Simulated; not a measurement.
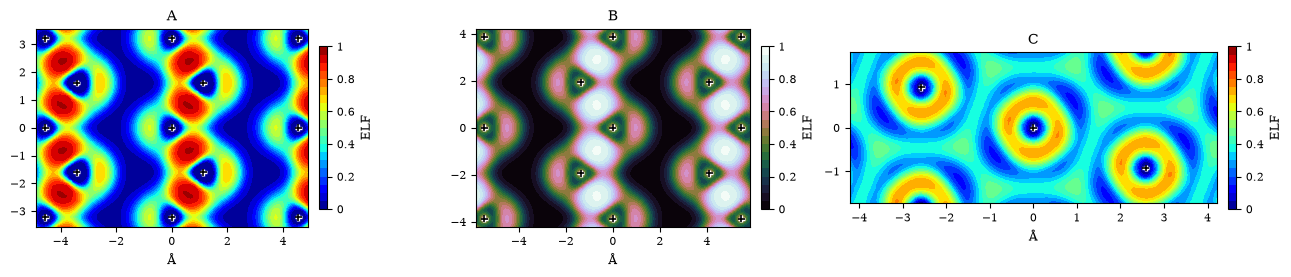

The ELF of 3 systems, each on a plane through atoms (crosses mark nuclei in the plane).

Theory: DFT PBE, scalar-relativistic, plane waves, PAW.

System 1: W, the (010) plane of the calculation cell. Space group R-3m; changed on purpose from its base cell (band edges of the strained film's bulk); computed pressure about 3 GPa in this cell.

```
W
1.0
     7.73541    0.00000    0.00000
    -3.86771    6.69906    0.00000
    -2.57847    0.00000    0.92502
W
3
Direct
  0.33333 0.66667 0.00000
  0.00000 0.00000 0.00000
  0.66667 0.33333 0.00000
```

System 2: Si, the (101) plane of the conventional cell. Space group Fd-3m.

```yaml
crystal:
  lattice:
    - [5.46976, 0.00000, 0.00000]
    - [0.00000, 5.46976, 0.00000]
    - [0.00000, 0.00000, 5.46976]
  atoms:
    - { symbol: Si, position: [0.00000, 0.00000, 0.00000] }
    - { symbol: Si, position: [0.50000, 0.50000, 0.00000] }
    - { symbol: Si, position: [0.50000, 0.00000, 0.50000] }
    - { symbol: Si, position: [0.00000, 0.50000, 0.50000] }
    - { symbol: Si, position: [0.25000, 0.25000, 0.25000] }
    - { symbol: Si, position: [0.75000, 0.75000, 0.25000] }
    - { symbol: Si, position: [0.75000, 0.25000, 0.75000] }
    - { symbol: Si, position: [0.25000, 0.75000, 0.75000] }
```

System 3: BP, the (110) plane of the conventional cell. Space group F-43m; a cell that goes back to a database of computed crystals (as listed there, or changed since), not necessarily the ambient phase.

```
CELL_PARAMETERS angstrom
4.54819 0.00000 0.00000
0.00000 0.00000 -4.54819
0.00000 4.54819 0.00000
ATOMIC_POSITIONS crystal
B 0.50000 0.50000 0.00000
B 0.00000 0.50000 0.50000
B 0.00000 0.00000 0.00000
B 0.50000 0.00000 0.50000
P 0.25000 0.75000 0.25000
P 0.75000 0.75000 0.75000
P 0.75000 0.25000 0.25000
P 0.25000 0.25000 0.75000
```

**Match each panel to its system.**

Panel A is system 3, BP: the plane holds B and P. B–P (1.97 Å): the ELF peaks at about 0.95 between the atoms: localised, covalent bonding. Panel B is system 2, Si: the plane holds Si. Si–Si (2.37 Å): the ELF peaks at about 0.95 between the atoms; a shared electron pair. Panel C is system 1, W: the plane holds W. W–W (2.74 Å): the ELF is about 0.40 at the midpoint.

Wall times: PBE cell relaxation (2 atoms), 1.9 s on 4 threads; PBE single point (2 runs, 2 to 3 atoms), 3.1 to 8.2 s each on 4 to 8 threads. They ran on Intel Xeon 6975P-C (Granite Rapids) or Intel Xeon at 2.5 GHz (Skylake/Cascade Lake). Launch command of the longest: `dft run input.yaml --threads 4 --pin off --max-ram 10240MiB --backend cpu --events-out ev --progress --plain --runs-dir out`. The times give a sense of scale, and aren't a controlled comparison. The hosts were shared with other jobs. The program was a development build.
